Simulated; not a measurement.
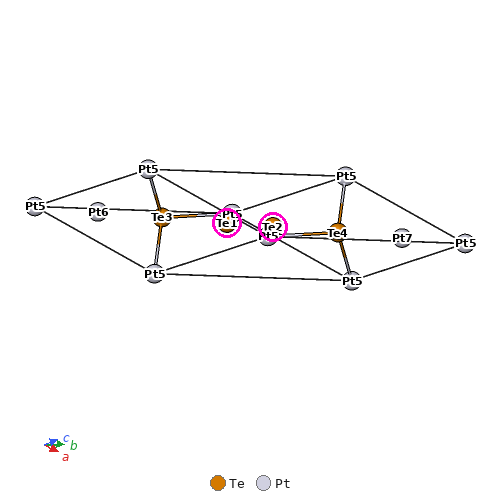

The system is Te4Pt3 (R-3m, No. 166; 7 atoms in the cell); the picture shows the reference structure. The energy is mapped over a free internal coordinate and the cell. First axis: shift of Te1 along [0 0 1] of the conventional cell, Cartesian (0 0 1), its symmetry partners moved as symmetry demands (measured in the relaxed cell). Second axis: c/a of the conventional cell at fixed volume. Nothing is relaxed (all other coordinates fixed). The scan uses a 7 × 7 grid. Points are written as (first, second). All energies are given in meV/atom relative to the lowest grid point. The calculation used DFT PBE, scalar-relativistic, plane waves, PAW. Settings: cutoff 420 eV, k-mesh 12×12×12, gaussian smearing 0.15 eV, no spin polarisation.

Its coordinates:

```
CELL_PARAMETERS angstrom
2.02168 1.16722 12.20857
-2.02168 1.16722 12.20857
0.00000 -2.33444 12.20857
ATOMIC_POSITIONS crystal
Te 0.44658 0.44658 0.44658
Te 0.55342 0.55342 0.55342
Te 0.29561 0.29561 0.29561
Te 0.70439 0.70439 0.70439
Pt 0.00000 0.00000 0.00000
Pt 0.14659 0.14659 0.14659
Pt 0.85341 0.85341 0.85341
```

Range: shift of Te1 along [0 0 1] of the conventional cell, Cartesian (0 0 1), its symmetry partners moved as symmetry demands (measured in the relaxed cell) from −0.316 to 0.316 Å; c/a of the conventional cell at fixed volume from 8.334 to 9.783.

**Predict the map.**

The lowest grid point is at (0.000 Å, 9.058). It is the only kind of minimum in the scanned range. The highest grid point, (0.316 Å, 9.783), lies 171 meV/atom above the lowest. Round the minimum the two coordinates are nearly uncoupled.

```
second ↓, first →  −0.316  −0.211  −0.105  0.000  0.105  0.211  0.316
            9.783     120      67      30     16     32     82    171
            9.541     109      57      21      8     22     70    154
            9.300     102      50      15      2     16     62    142
            9.058      97      46      12      0     14     57    134
            8.817      96      47      14      2     15     58    131
            8.575     100      52      20      9     22     63    134
            8.334     109      62      31     21     34     74    142
```

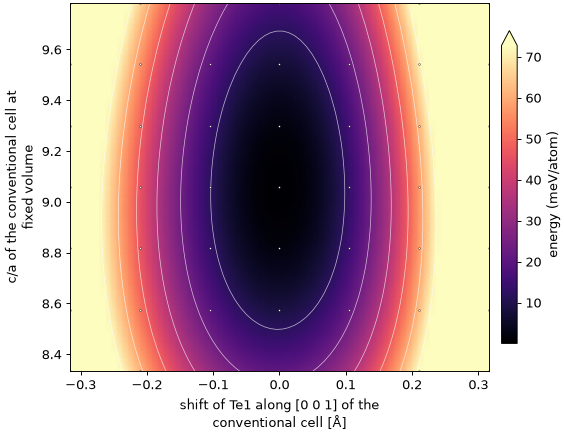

The picture shows a smooth colour map with a few white contour lines, dots at the grid points, one colour for all values above the top of the scale. Between grid points the surface is interpolated.

Each point was launched as `dft run input.yaml --threads 4 --pin off --max-ram 8192MiB --backend cpu --events-out ev --progress --plain --runs-dir out`. Time for the 49 points that were run: 29 min on 4 threads of Arm Neoverse V1, on a shared host.

PAW datasets: the set soft_1.
